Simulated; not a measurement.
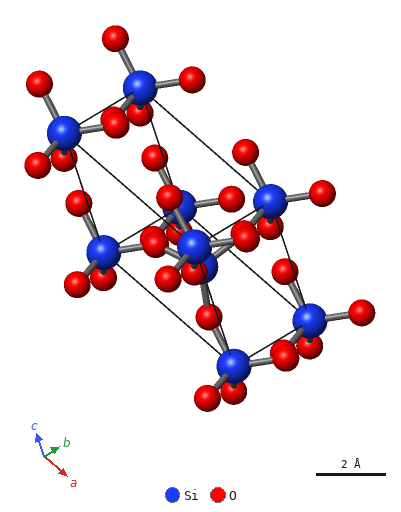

Starting structure of a crystal of SiO₂ (set up in I-42d). A ball-and-stick model of the cell of the calculation, seen slightly off an axis.

Case: volume × 0.97, shape and atoms relaxed.

Level of theory: DFT PBE, scalar-relativistic, plane waves, PAW.

The input:
```yaml
crystal:
  lattice:
    - [-2.4879802422, 2.4879802422, 3.6521210918]
    - [2.4879802422, -2.4879802422, 3.6521210918]
    - [2.4879802422, 2.4879802422, -3.6521210918]
  atoms:
    - { symbol: Si, position: [0.0, 0.0, 0.0] }
    - { symbol: Si, position: [0.75, 0.25, 0.5] }
    - { symbol: O, position: [0.96701124, 0.625, 0.84201124] }
    - { symbol: O, position: [0.375, 0.21701124, 0.34201124] }
    - { symbol: O, position: [0.78298876, 0.125, 0.15798876] }
    - { symbol: O, position: [0.875, 0.03298876, 0.65798876] }
basis:
  ecutwfc: 420
kpoints:
  mp_grid: { grid: [6, 6, 6] }
hamiltonian:
  xc: pbe
scf:
  occupations: { method: gaussian, width: 0.02 }
output:
  forces: true
  stress: true
  eigenvalues: true
relax:
  adjacent_minimum: "off"
  f_tol: 0.01
  max_steps: 30
  cell: { stress_tol: 0.1, fix: [volume] }
```

Q: Where does the relaxation end?

A: The largest moves relative to the cell, 0.054 Å, are those of O3, O4, O5 and O6. O6 goes along [0 −1 −1]. Si stays in place. The drawn cell changes at constant volume: a = b = c 5.071 → 5.080 Å (+0.2 %), α 121.2° → 121.5°, β 121.2° → 121.5°, γ 87.9° → 87.4°. Some distances before and after: Si1–O3 1.610 → 1.626 Å. Bond angles that change, for instance: Si1–O6–Si2 146.9° → 143.4°. The space group stays I-42d (No. 122). After 3 accepted moves (4 points after the start) the energy has fallen by 35.3 meV per cell of the calculation. The largest force component goes from 0.31 to 0.0025 eV/Å. Pressure: 4.95 GPa at the start and 0.83 GPa at the end. The SCF was repeated once at an unchanged geometry on a basis and grid sized afresh for the cell, which shifted the energy by 0.2 meV per cell of the calculation at most. The run took about 30 core-seconds on a shared host.

History of the run:

```tsv
step	E − E(0), meV/atom	largest force component, eV/Å	pressure, GPa	note
0	0.00	0.3134	4.95	
1	-1.72	0.2680	4.27	
2	-5.81	0.0297	0.43	
3	-5.86	0.0025	0.82	
4	-5.89	0.0025	0.83	same geometry, new basis
```

After the run, drawn alike:

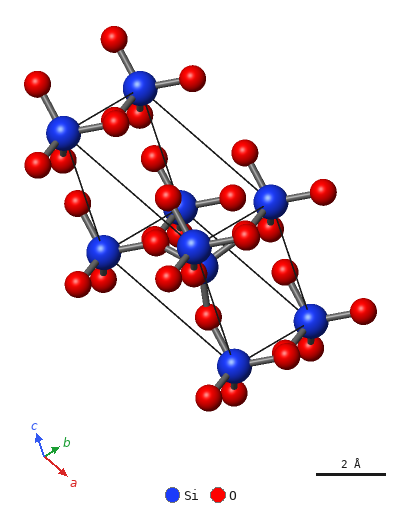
